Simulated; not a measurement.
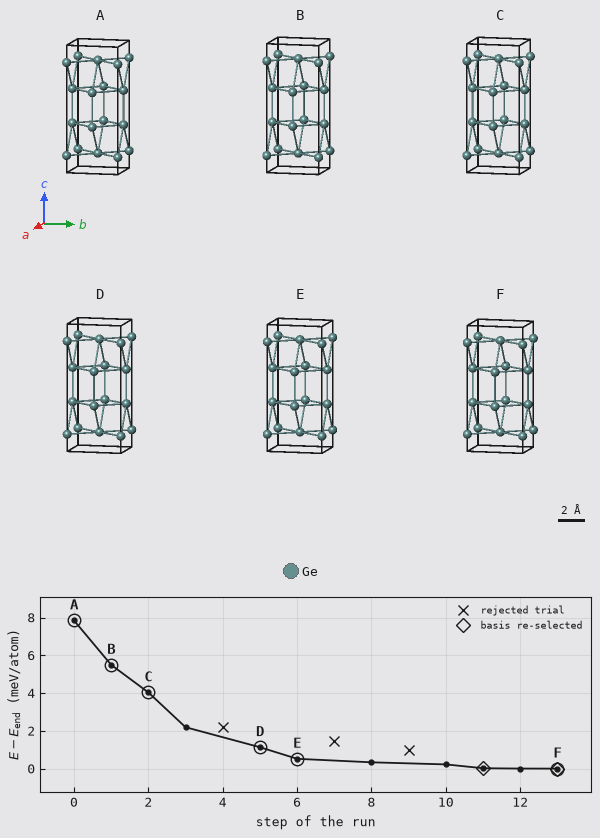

Frames of a relaxation of solid Ge (a generated structure, set up in Fmmm), marked on the history of the run. Style: ball-and-stick. Shown: the conventional cell (2 times the calculation's cell), slightly off an axis. Lengths and directions refer to the drawn axes.

Case: As → Ge on all its sites, cell and atoms relaxed.

Method: DFT PBEsol, scalar-relativistic, plane waves, PAW.

Input file:
```yaml
crystal:
  lattice:
    - [1.8367503974, -5.0192023594, 0.0]
    - [1.8367503974, 5.0192023594, 0.0]
    - [0.0, 0.0, 4.1095506386]
  atoms:
    - { symbol: Ge, position: [0.1351325956, 0.8648674044, 0.9999780293] }
    - { symbol: Ge, position: [0.6351325956, 0.3648674044, 0.5000219707] }
    - { symbol: Ge, position: [0.8648674044, 0.1351325956, 2.19707e-05] }
    - { symbol: Ge, position: [0.3648674044, 0.6351325956, 0.4999780293] }
basis:
  ecutwfc: 420
kpoints:
  mp_grid: { grid: [12, 12, 10] }
hamiltonian:
  xc: pbesol
scf:
  occupations: { method: gaussian, width: 0.1 }
output:
  forces: true
  stress: true
  eigenvalues: true
relax:
  adjacent_minimum: "off"
  f_tol: 0.01
  max_steps: 60
  cell: { stress_tol: 0.1 }
```

Run as
```bash
dft run input.yaml --threads 1 --pin off --max-ram 2560MiB --backend cpu --events-out ev --progress --plain --runs-dir out
```

What happens along the run?

Answer. The energy falls by 7.8 meV per atom in 8 accepted moves (13 points after the start). The largest force component goes from 0.086 to 0.0024 eV/Å. The pressure goes from 0.41 to 0.01 GPa. The line search rejected the trial steps at points 4, 7, 9 of the run, counted from 0. The SCF was repeated twice at an unchanged geometry on a basis and grid sized afresh for the cell, which shifted the energy by 0.2 meV per atom at most. The largest moves relative to the cell, 0.012 Å, are those of Ge1, Ge2, Ge3 and Ge4. Ge1 goes along −c. The volume changes by −0.3 %, with a 3.674 → 3.430 Å (−6.6 %), b 4.110 → 4.446 Å (+8.2 %), c 10.038 → 9.913 Å (−1.3 %). Some distances before and after: Ge1–Ge3 2.948 → 2.831 Å, Ge1–Ge2 2.756 → 2.807 Å, Ge1–Ge3 (another image) 2.713 → 2.704 Å. The space group stays Fmmm (No. 69). Energy changes below include the shifts from bases selected anew. From step 0 to 1: Ge atoms move most (0.02 Å), volume +1.0 %, energy −2.4 meV per atom. From step 1 to 2: volume −0.8 %, energy −1.5 meV per atom. From step 2 to 5: Ge atoms move most (0.02 Å), volume −0.9 %, energy −2.9 meV per atom. From step 5 to 6: volume +0.6 %, energy −0.6 meV per atom. From step 6 to 13: volume −0.1 %, energy −0.5 meV per atom.

The PBEsol cell relaxation behind this (4 atoms in its input) needed 3.7 min of wall time on one thread of Intel Xeon 6975P-C (Granite Rapids), with a peak memory of 0.79 GiB. The host was shared, so the time is rough. The program was a development build.
